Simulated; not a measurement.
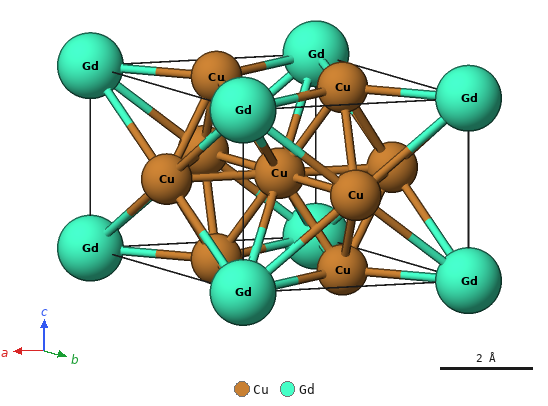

A ball-and-stick picture of a crystal structure, seen from a general direction. Atoms at the boundary of the conventional unit cell (the box) are drawn once for each face, edge or corner they touch.

The solid is GdCu5. Its lattice is primitive hexagonal, its space group P6/mmm (No. 191). It belongs to the family called CaCu₅ type. The cell comprises 1 formula unit: 1 Gd, 5 Cu. About every Gd there are 18 Cu at about 2.9 to 3.2 Å. Some metal-metal contacts may not be counted. The bonds build a three-dimensional framework.

Where the cell comes from: a structure as deposited in the Crystallography Open Database, scaled to 99.6 % of the listed volume. No relaxation was applied. A calculation with the program used it as input.

Time and hardware: the run behind this (6 atoms in its input) took 2.9 min (wall time) on one thread (processor not recorded). The program was a development build.
